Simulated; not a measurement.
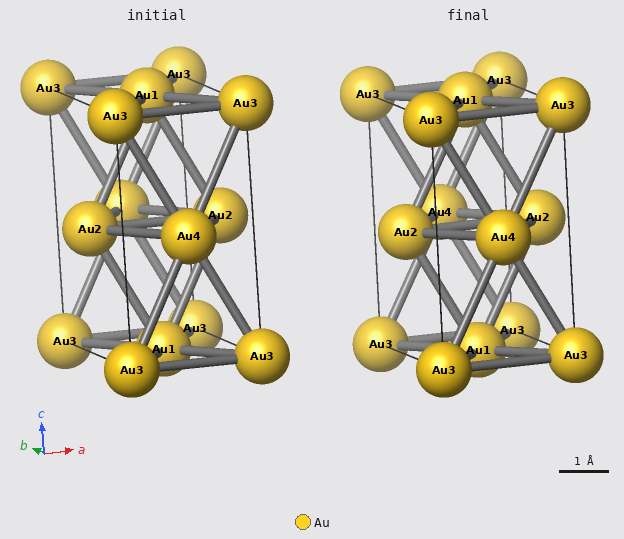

The structure of solid Au (set up in C2/m) before (left) and after (right) a relaxation, at one scale.

The picture is a ball-and-stick view of the reduced cell, seen slightly off an axis. Lengths and directions refer to the drawn axes.

Case: film's bulk on the substrate's plane, third vector and atoms relaxed.

Method: DFT PBE, scalar-relativistic, plane waves, PAW.

The input:
```yaml
crystal:
  lattice:
    - [6.1521317959, 0.0, 0.0]
    - [-2.7848727787, 5.4857277767, 0.0]
    - [-1.4895007624, 0.9142879628, 2.2343017412]
  atoms:
    - { symbol: Au, position: [0.0, 0.5, 0.0] }
    - { symbol: Au, position: [0.5, 0.5, 0.0] }
    - { symbol: Au, position: [0.0, 0.0, 0.0] }
    - { symbol: Au, position: [0.5, 0.0, 0.0] }
basis:
  ecutwfc: 420
kpoints:
  mp_grid: { grid: [7, 7, 15] }
hamiltonian:
  xc: pbe
scf:
  occupations: { method: gaussian, width: 0.1 }
output:
  forces: true
  stress: true
  eigenvalues: true
relax:
  adjacent_minimum: "off"
  f_tol: 0.01
  max_steps: 50
  cell: { fix: [a, b, gamma], stress_tol: 0.1 }
```

Run as
```bash
dft run input.yaml --threads 8 --pin off --max-ram 20480MiB --backend cpu --events-out ev --progress --plain --runs-dir out
```

### What changed between the two?

The energy falls by 4.3 meV per atom in 3 accepted moves (5 points after the start). All forces vanish by symmetry, so only the cell relaxes. Pressure: −3.70 GPa at the start and −2.45 GPa at the end. The line search rejected the trial step at point 2 of the run, counted from 0. The SCF was repeated once at an unchanged geometry on a basis and grid sized afresh for the cell, which shifted the energy by 0.1 meV per atom at most. The atoms keep their places relative to the cell (all moves are under 0.005 Å). The volume changes by −1.1 %, with a 2.837 → 2.880 Å (+1.5 %), b = c 5.251 → 5.175 Å (−1.4 %), α 75.6° → 76.9°, β 85.7° → 84.7°, γ 85.7° → 84.7°. Near-neighbour distances that change, for instance: Au1–Au2 2.889 → 2.841 Å, Au1–Au1 2.837 → 2.880 Å. The space group stays C2/m (No. 12).

Time and hardware: the PBE cell relaxation behind this (4 atoms in its input) took 29 s of wall time on 8 threads of Arm Neoverse V1, with a peak memory of 0.77 GiB. The host was shared, so the time is rough. The program was a development build.
